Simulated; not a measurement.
# Geometry relaxation, with input and output: InSe

- system: InSe (8 atoms in the cell)
- method: DFT PBE, scalar-relativistic, plane waves, PAW, no spin polarisation

The structure comes from a database or a generator, so it may or may not be a known phase.

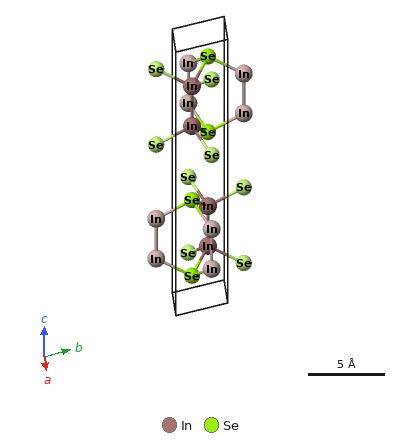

Fig. 1: The input geometry (ball-and-stick view of the cell of the calculation, seen at an oblique angle; neighbours outside the cell are drawn fainter). An atom can appear more than once, as a periodic image. Near neighbours in the periodic cell (some may lie outside the picture): In has 1 In at 2.82 Å and 3 Se at 2.68 Å; Se has 3 In at 2.68 Å.

The input:
```yaml
crystal:
  lattice:
    - [4.086276634, 0.0, 0.0]
    - [-2.043138317, 3.538819372, 0.0]
    - [0.0, 0.0, 18.7098134137]
  atoms:
    - { symbol: In, position: [0.3333333333, 0.6666666667, 0.174545433] }
    - { symbol: In, position: [0.6666666667, 0.3333333333, 0.674545433] }
    - { symbol: In, position: [0.3333333333, 0.6666666667, 0.325454567] }
    - { symbol: In, position: [0.6666666667, 0.3333333333, 0.825454567] }
    - { symbol: Se, position: [0.3333333333, 0.6666666667, 0.6065304898] }
    - { symbol: Se, position: [0.6666666667, 0.3333333333, 0.1065304898] }
    - { symbol: Se, position: [0.3333333333, 0.6666666667, 0.8934695102] }
    - { symbol: Se, position: [0.6666666667, 0.3333333333, 0.3934695102] }
basis:
  ecutwfc: 420
kpoints:
  mp_grid: { grid: [12, 12, 2] }
hamiltonian:
  xc: pbe
scf:
  occupations: { method: gaussian, width: 0.02 }
output:
  forces: true
  stress: true
  eigenvalues: true
  write_density: true
  write_potential: true
  elf: true
  volumetric_format: npy
relax:
  adjacent_minimum: "off"
  f_tol: 0.01
  max_steps: 80
  cell: { stress_tol: 0.05 }
```

Command:
```bash
dft run input.yaml --threads 1 --pin off --max-ram 2560MiB --backend cpu --events-out ev --progress --plain --runs-dir out
```

The program's output:
```
Engine: dft, x86_64-unknown-linux-gnu
Pseudopotentials: kind: paw
Pseudopotential: In, paw, valence charge 13, recommended cutoff 420 eV (normal), In.paw
Pseudopotential: Se, paw, valence charge 16, recommended cutoff 420 eV (normal), Se.paw
Functional definition: PBE
  parameter kappa = 0.804
  parameter beta = 0.06672455060314922
  exchange = pbe_x(kappa = kappa, mu = beta*pi^2/3)
  correlation = pbe_c(beta = beta)
Crystal: 8 atoms, lattice volume = 270.555 Å³
Basis set: ecut = 420 eV, 5223 PW (Γ), exchange–correlation on 60×60×256 points (8 copies of the dense FFT grid, shifted against one another)
Bands: 70, of which v1, the nominal top of the filled ones, is band 58 counted from 1 (57 counted from 0)
Symmetry: 24 space group operations
Space group: P63/mmc (ITA 194), of the structure as read, at distance tolerance 6.5e-5 Å
k-points: 38 of 288
Non-local potential: In, projectors of the file, l = 0: 2, l = 1: 2, l = 2: 2, l = 3: 2
Non-local potential: Se, projectors of the file, l = 0: 2, l = 1: 2, l = 2: 3, l = 3: 1
PAW form: soft (Blöchl's): semilocal exchange-correlation on the pseudo side does not see the compensation charge
PAW one-centre angular grid: In, 590 points (default); XC on 64 Gauss nodes
PAW one-centre angular grid: Se, 590 points (default); XC on 64 Gauss nodes
Initial density: superposition of atomic densities (neutral atoms: chi_scale 0, normalization atom), corrected by the library's trained network
Initial wavefunctions: pseudopotential atomic-orbital guess
Functional: x = pbe(κ = 0.804, μ = 0.2195149727645171), c = pbe(β = 0.06672455060314922)
SCF iter   1: F=—  HF=-44271.906957 eV  |F-HF|=—  |Δ(HF+E_count)|=         —  Δρ=1.74e-3  dr2=1.10e-2  ethr=1.77e-3  ⟨swp⟩=6.1  Hψ=10178  notcnv=0
preconditioner: auto → Resta (q_TF=auto, 2.369 Å⁻¹)  ε∞=3.0  [insulator: Δε(μ)=0.793 eV  Ē_g=13.771 eV  σ=0.020 eV  W_gap=1.00  n_scr=68 (ndim 8)  ℏωp=19.7 eV  f_vac=0.192  D(μ)=0.00/eV (n_scr^D=0)  ε∞_Penn≈3.0]
SCF iter   2: F=—  HF=-44271.902671 eV  |F-HF|=—  |Δ(HF+E_count)|=   4.29e-3  Δρ=8.29e-4  dr2=2.37e-3  ethr=9.47e-6  ⟨swp⟩=2.0  Hψ=4683  notcnv=0  defer=290
SCF iter   3: F=—  HF=-44271.902781 eV  |F-HF|=—  |Δ(HF+E_count)|=   1.10e-4  Δρ=3.44e-4  dr2=4.79e-4  ethr=2.04e-6  ⟨swp⟩=3.0  Hψ=3854  notcnv=0  defer=290
SCF iter   4: F=—  HF=-44271.902925 eV  |F-HF|=—  |Δ(HF+E_count)|=   1.45e-4  Δρ=9.44e-5  dr2=2.64e-5  ethr=4.13e-7  ⟨swp⟩=2.0  Hψ=3054  notcnv=0  defer=290
SCF iter   5: F=—  HF=-44271.903078 eV  |F-HF|=—  |Δ(HF+E_count)|=   1.52e-4  Δρ=3.60e-5  dr2=5.13e-6  ethr=2.27e-8  ⟨swp⟩=2.0  Hψ=3814  notcnv=0  defer=290
SCF iter   6: F=—  HF=-44271.903079 eV  |F-HF|=—  |Δ(HF+E_count)|=   1.28e-6  Δρ=9.76e-6  dr2=3.39e-7  ethr=4.42e-9  ⟨swp⟩=2.0  Hψ=3814  notcnv=0  defer=290
SCF iter   7: F=-44271.903080 eV  HF=-44271.903080 eV  |F-HF|=3.95e-8  |Δ(HF+E_count)|=   6.55e-7  Δρ=1.94e-6  dr2=1.15e-8  ethr=8.62e-11  ⟨swp⟩=13.8  Hψ=19303  notcnv=0
SCF 1 converged in 7 iterations: F = -44271.903080 eV  dr2 = 1.15e-8
  greatest PAW one-centre occupation: 1.000 electrons in one spin orbital (limit 2), on the Se atom at site 6 (counted from 0), in its partial waves of l = 2
relax step   1: F+E_penalty+E_count = -44271.90307965 eV  Δ(F+E_penalty+E_count) = +0.000e0 eV  max|allowed force component| = 7.120e-3 eV/Å  Δτ_max = 0.0000 Å  P = +0.033 GPa  Ω = 270.555 Å³  (7 SCF iters, dr2 threshold 1.00e-7 eV, accepted)
Initial density: handed on by an earlier stage of this run
Initial wavefunctions: pseudopotential atomic-orbital guess (no wavefunctions were taken with the density)
iter 1 solved again at ethr=9.44e-8 eV; its pass at ethr=3.10e-3 eV (dr2=1.10e-4 eV) is discarded
SCF iter   1: F=—  HF=-44271.902956 eV  |F-HF|=—  |Δ(HF+E_count)|=         —  Δρ=2.07e-6  dr2=1.23e-8  ethr=9.44e-8  ⟨swp⟩=3.1  Hψ=17453  notcnv=0
eigensolver tolerance schedule: the retry pair's looser diagonalisation over-reported the residual by 8924.16 of it (diagonalisation noise at 0.37 of the residual, at the tolerance the schedule requests for it); recorded, not acted on — ethr = c·dr2/N_el stays at c = 1.0e-1
preconditioner: auto → Resta (q_TF=auto, 2.369 Å⁻¹)  ε∞=3.0  [insulator: Δε(μ)=0.796 eV  Ē_g=13.778 eV  σ=0.020 eV  W_gap=1.00  n_scr=68 (ndim 8)  ℏωp=19.7 eV  f_vac=0.188  D(μ)=0.00/eV (n_scr^D=0)  ε∞_Penn≈3.0]
SCF iter   2: F=—  HF=-44271.903080 eV  |F-HF|=—  |Δ(HF+E_count)|=   1.24e-4  Δρ=1.22e-6  dr2=5.33e-9  ethr=1.06e-11  ⟨swp⟩=3.2  Hψ=6199  notcnv=0
SCF iter   3: F=—  HF=-44271.903080 eV  |F-HF|=—  |Δ(HF+E_count)|=   1.99e-8  Δρ=5.61e-7  dr2=1.11e-9  ethr=4.60e-12  ⟨swp⟩=2.4  Hψ=3950  notcnv=0
SCF iter   4: F=—  HF=-44271.903080 eV  |F-HF|=—  |Δ(HF+E_count)|=   3.38e-9  Δρ=1.87e-7  dr2=1.01e-10  ethr=1.00e-12  ⟨swp⟩=2.6  Hψ=4171  notcnv=0
SCF iter   5: F=-44271.903080 eV  HF=-44271.903080 eV  |F-HF|=0.00e0  |Δ(HF+E_count)|=  1.09e-10  Δρ=8.19e-8  dr2=2.68e-11  ethr=1.00e-12  ⟨swp⟩=6.2  Hψ=12165  notcnv=0
SCF 2 converged in 5 iterations: F = -44271.903080 eV  dr2 = 2.68e-11
  greatest PAW one-centre occupation: 1.000 electrons in one spin orbital (limit 2), on the Se atom at site 7 (counted from 0), in its partial waves of l = 2
relax step   2: F+E_penalty+E_count = -44271.90307966 eV  Δ(F+E_penalty+E_count) = -7.152e-9 eV  max|allowed force component| = 7.133e-3 eV/Å  Δτ_max = 0.0000 Å  P = +0.033 GPa  Ω = 270.555 Å³  stress off target by 4.66e-2 GPa  SCF on the basis re-selected at this cell (its energy is not comparable with the rows above)  (5 SCF iters)
```

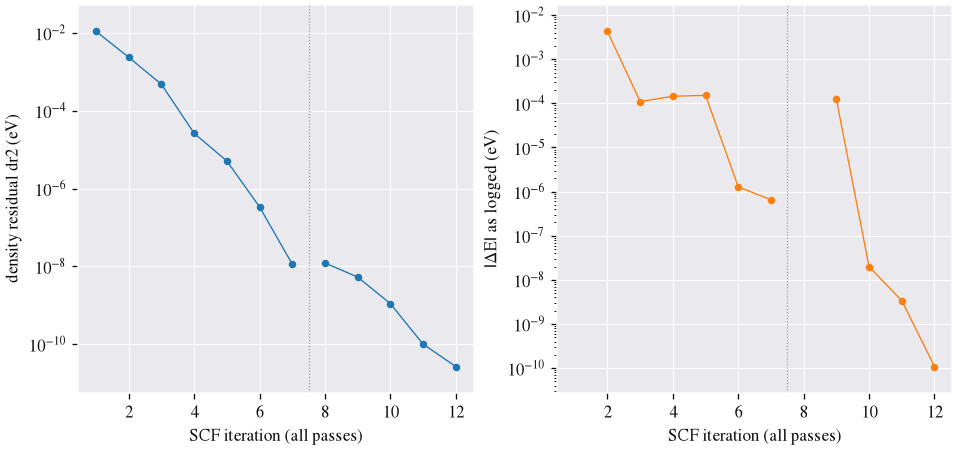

Fig. 2: Convergence of the self-consistent field: density residual dr2 and size of the energy change against the SCF iteration. The dotted lines part the SCF passes of the relaxation: geometry steps, rejected trials and re-solves on a re-selected basis. The passes take 7 and 5 iterations.

```
basis re-selected at this cell: Δ(F+E_penalty+E_count) = -7.152e-9 eV, ΔP = +0.000 GPa vs the last step (what re-selecting the basis moved, of the pressure what is left beyond the Pulay correction that the steps carried, after the strain that the cell walked since its last selection, with what the two solves' SCF thresholds leave and, on support functions, any second-order correction that the steps lacked; it is no measure of the basis error at this ecutwfc). This SCF's stress stands 4.66e-2 GPa from its target on what of the cell is left free (relax.cell.stress_tol is 5.00e-2 GPa) and its largest allowed force component is 7.13e-3 eV/Å (relax.f_tol is 1.00e-2 eV/Å): within both
SCF converged after 5 iterations
Free energy (F): -44271.903080 eV
Harris-Foulkes:  -44271.903080 eV  (|F-HF|=0.00e0)
Internal energy: -44271.903080 eV  (E = F + TS)
E sigma→0 (E₀):  -44271.903080 eV
Fermi energy:    5.605698 eV
--- Per-component energies (eV) ---
  E_band       = -2013.177826
  E_kinetic    = 1441.191747
  E_local      = -17612.400813  (includes V_loc(G=0)·N_el)
  E_nonlocal   = -914.021732
  E_hartree    = 8098.518591
  E_xc         = -1275.342705
  E_vxc        = -786.069503  (∫ρ·V_xc dr)
  E_paw        = -24265.640804  (= ΣΔE_a)
  E_vpaw       = -338.912583  (= ΣTr[D̂ρ^β])
  E_aug_tail   = -0.002320  (compensation charges beyond the density's cutoff)
  E_ewald      = -9744.205043
  E_smearing   = -0.000000  (= −TS)
  E_closure    = 0.000000  (closes the sum)
  Σ components = -44271.903080   (vs F -44271.903080, Δ=0.00e0)
--- Forces (eV/Å), atoms counted from 1 ---
  atom   1  In     0.00000000     0.00000000    -0.00449326
  atom   2  In     0.00000000    -0.00000000    -0.00449326
  atom   3  In     0.00000000     0.00000000     0.00449326
  atom   4  In     0.00000000    -0.00000000     0.00449326
  atom   5  Se    -0.00000000    -0.00000000    -0.00713266
  atom   6  Se    -0.00000000    -0.00000000    -0.00713266
  atom   7  Se     0.00000000    -0.00000000     0.00713266
  atom   8  Se     0.00000000    -0.00000000     0.00713266
  max |Σ_I F_I| component: 2.08e-17 eV/Å
--- Stress (GPa, compression-positive) ---
        0.026357       0.000000      -0.000000
        0.000000       0.026357      -0.000000
       -0.000000      -0.000000       0.046626
  P = ⅓ Tr σ = 0.0331 GPa (0.331 kbar)
--- Band table (eV; the first three rows and the last of 38) ---
  k-point 0: bands = ["-41.8164", "-41.8164", "-41.8164", "-41.8164", "-41.8164", "-41.8164", "-41.8164", "-41.8164", "-41.7822", "-41.7822", "-41.7822", "-41.7822", "-41.7822", "-41.7822", "-41.7822", "-41.7822", "-41.7699", "-41.7699", "-41.7699", "-41.7699", "-9.1575", "-9.1574", "-8.9850", "-8.9850", "-8.9850", "-8.9850", "-8.9092", "-8.9092", "-8.9092", "-8.9092", "-8.9014", "-8.9014", "-8.9014", "-8.9014", "-8.7380", "-8.7380", "-8.7379", "-8.7379", "-8.7050", "-8.7044", "-7.6048", "-7.5601", "-7.4854", "-7.4384", "-0.4182", "-0.3251", "1.7266", "2.0288", "4.2767", "4.2767", "4.3085", "4.3085", "4.3489", "4.3489", "4.3816", "4.3816", "4.4781", "5.2077", "6.0037", "6.6586", "7.5011", "7.5388", "9.7467", "9.7467", "9.7763", "9.7763", "10.9804", "10.9804", "11.0423", "11.0423"]
  k-point 1: bands = ["-41.8164", "-41.8164", "-41.8164", "-41.8164", "-41.8164", "-41.8164", "-41.8164", "-41.8164", "-41.7822", "-41.7822", "-41.7822", "-41.7822", "-41.7822", "-41.7822", "-41.7822", "-41.7822", "-41.7699", "-41.7699", "-41.7699", "-41.7699", "-9.1575", "-9.1575", "-8.9850", "-8.9850", "-8.9850", "-8.9850", "-8.9092", "-8.9092", "-8.9092", "-8.9092", "-8.9014", "-8.9014", "-8.9014", "-8.9014", "-8.7380", "-8.7380", "-8.7380", "-8.7380", "-8.7047", "-8.7047", "-7.5866", "-7.5866", "-7.4577", "-7.4577", "-0.3734", "-0.3734", "1.8718", "1.8718", "4.2891", "4.2891", "4.2891", "4.2891", "4.3687", "4.3687", "4.3687", "4.3687", "4.7869", "4.7869", "6.3896", "6.3896", "7.5243", "7.5243", "9.7612", "9.7612", "9.7612", "9.7612", "11.0116", "11.0116", "11.0116", "11.0116"]
  k-point 2: bands = ["-41.8164", "-41.8164", "-41.8164", "-41.8164", "-41.8164", "-41.8164", "-41.8164", "-41.8164", "-41.7822", "-41.7822", "-41.7822", "-41.7822", "-41.7822", "-41.7822", "-41.7822", "-41.7822", "-41.7699", "-41.7699", "-41.7699", "-41.7699", "-9.1570", "-9.1570", "-9.0053", "-9.0049", "-8.9841", "-8.9840", "-8.9325", "-8.9320", "-8.9049", "-8.9049", "-8.9030", "-8.9030", "-8.8984", "-8.8984", "-8.7549", "-8.7545", "-8.7385", "-8.7385", "-8.6819", "-8.6817", "-7.5407", "-7.4970", "-7.4247", "-7.3788", "-0.3842", "-0.2989", "1.7214", "1.9715", "3.8434", "3.9247", "3.9337", "4.0568", "4.1932", "4.2285", "4.2747", "4.3114", "4.6169", "5.1971", "6.4342", "6.9493", "7.8612", "7.8992", "9.3507", "9.4402", "9.8211", "9.8449", "10.6186", "10.7685", "11.1169", "11.1267"]
  k-point 37: bands = ["-41.8163", "-41.8163", "-41.8163", "-41.8163", "-41.8163", "-41.8163", "-41.8163", "-41.8163", "-41.7823", "-41.7823", "-41.7823", "-41.7823", "-41.7823", "-41.7823", "-41.7822", "-41.7822", "-41.7698", "-41.7698", "-41.7698", "-41.7698", "-9.2517", "-9.2517", "-9.1643", "-9.1643", "-9.1022", "-9.1022", "-9.0010", "-9.0010", "-8.9010", "-8.9010", "-8.8676", "-8.8676", "-8.8573", "-8.8573", "-8.7679", "-8.7679", "-8.7679", "-8.7679", "-8.5823", "-8.5823", "-6.4250", "-6.4250", "-6.3695", "-6.3695", "-0.4942", "-0.4942", "0.2993", "0.2993", "1.8448", "1.8448", "2.1518", "2.1518", "3.1607", "3.1607", "3.5585", "3.5585", "3.8644", "3.8644", "7.4810", "7.4810", "7.8276", "7.8276", "8.9187", "8.9187", "9.9393", "9.9393", "11.0347", "11.0347", "11.9847", "11.9847"]
--- Relaxed structure (1 steps of the walk, 1 accepted, 1 SCFs on fresh bases) ---
  F+E_penalty+E_count = -44271.90307966 eV   max|allowed force component| = 7.133e-3 eV/Å   (the final SCF, on the basis selected at the relaxed cell)
  cell:  # Å, volume = 270.5550 Å³
    - [4.086276634037662, 0.0, 0.0]
    - [-2.043138317018831, 3.5388193719673833, 0.0]
    - [0.0, 0.0, 18.7098134137]
  atoms:
    - { symbol: In, position: [0.3333333333333333, 0.6666666666666666, 0.17454543300000003] }
    - { symbol: In, position: [0.6666666666666666, 0.3333333333333333, 0.6745454330000001] }
    - { symbol: In, position: [0.3333333333333333, 0.6666666666666666, 0.32545456700000003] }
    - { symbol: In, position: [0.6666666666666666, 0.3333333333333333, 0.825454567] }
    - { symbol: Se, position: [0.3333333333333333, 0.6666666666666666, 0.6065304898000001] }
    - { symbol: Se, position: [0.6666666666666666, 0.3333333333333333, 0.10653048980000002] }
    - { symbol: Se, position: [0.3333333333333333, 0.6666666666666666, 0.8934695102000001] }
    - { symbol: Se, position: [0.6666666666666666, 0.3333333333333333, 0.3934695102] }
```

Trajectory as extended XYZ (Å, eV, eV/Å), 2 frames, from step=1 to step=2:
```
8
Lattice="4.0863 0.0000 0.0000 -2.0431 3.5388 0.0000 0.0000 0.0000 18.7098" Properties=species:S:1:pos:R:3:forces:R:3 step=1 energy=-44271.90308 pressure_GPa=0.03
In    0.0000    2.3592    3.2657    0.0000   0.0000  -0.0045
In    2.0431    1.1796   12.6206    0.0000   0.0000  -0.0045
In    0.0000    2.3592    6.0892    0.0000   0.0000   0.0045
In    2.0431    1.1796   15.4441    0.0000   0.0000   0.0045
Se    0.0000    2.3592   11.3481    0.0000   0.0000  -0.0071
Se    2.0431    1.1796    1.9932    0.0000   0.0000  -0.0071
Se    0.0000    2.3592   16.7166    0.0000   0.0000   0.0071
Se    2.0431    1.1796    7.3617    0.0000   0.0000   0.0071
8
Lattice="4.0863 0.0000 0.0000 -2.0431 3.5388 0.0000 0.0000 0.0000 18.7098" Properties=species:S:1:pos:R:3:forces:R:3 step=2 energy=-44271.90308 pressure_GPa=0.03
In    0.0000    2.3592    3.2657    0.0000   0.0000  -0.0045
In    2.0431    1.1796   12.6206    0.0000   0.0000  -0.0045
In    0.0000    2.3592    6.0892    0.0000   0.0000   0.0045
In    2.0431    1.1796   15.4441    0.0000   0.0000   0.0045
Se    0.0000    2.3592   11.3481    0.0000   0.0000  -0.0071
Se    2.0431    1.1796    1.9932    0.0000   0.0000  -0.0071
Se    0.0000    2.3592   16.7166    0.0000   0.0000   0.0071
Se    2.0431    1.1796    7.3617    0.0000   0.0000   0.0071
```

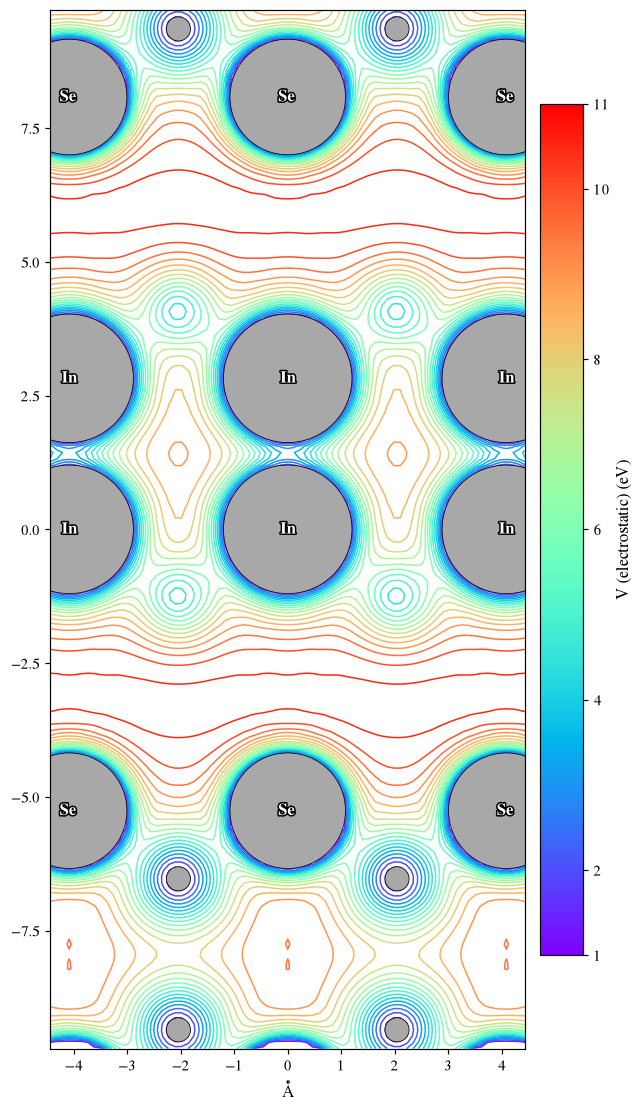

Fig. 3: Electrostatic potential energy of an electron on the (010) plane of the conventional cell. Grey discs, where drawn, cover atomic cores. Atoms in the plane: In and Se. Outside the cores the potential energy rises away from the atoms and is highest about 2.4 Å from the nearest atoms; outside the discs it spans about 10 eV, and its zero is arbitrary. The plotted fields are those of the smooth pseudo-waves, so they aren't physical inside the PAW spheres.

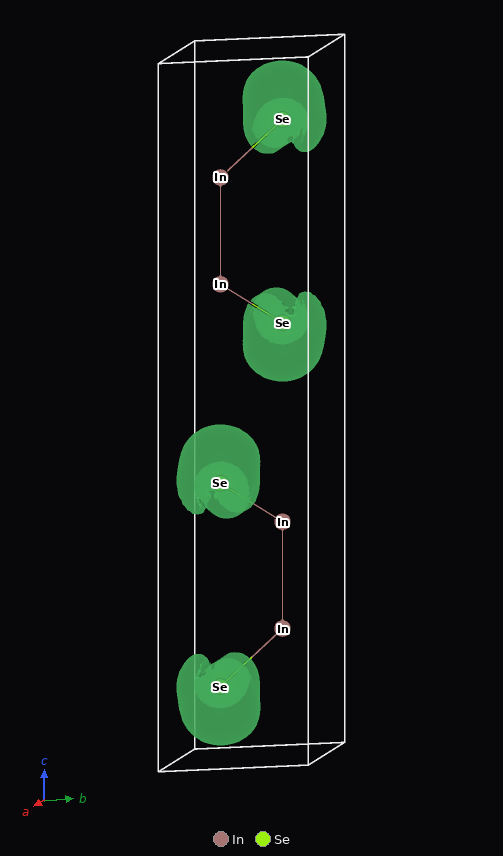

Fig. 4: Isosurface of the electron localisation function at 0.75 (green), seen slightly off an axis. Core shells and regions of very low density are left out. Sticks mark near contacts. The outline is the cell set on symmetry axes. Profiles from the grid: In–Se (2.68 Å): the ELF is about 0.50 at the midpoint. In–In (2.82 Å): the ELF is about 0.55 at the midpoint.

Summary:

- outcome: converged
- space group (tolerance 0.01 Å): P6₃/mmc (194)
- electrons treated: 116
- free energy: −44271.9031 eV
- Fermi energy: 5.606 eV
- gap on the k-point mesh: 0.80 eV
- pressure: 0.03 GPa
- final volume: 270.56 Å³
- largest force (length of the vector) at the end: 0.007 eV/Å
- final cell: a = 4.086 Å, b = 4.086 Å, c = 18.710 Å, α = 90.00°, β = 90.00°, γ = 120.00°
- hardware: 1 thread of Intel Xeon @ 2.90GHz (Ice Lake), 16 GiB of memory available, shared host
- wall time: 69 s
- peak memory: 0.89 GiB
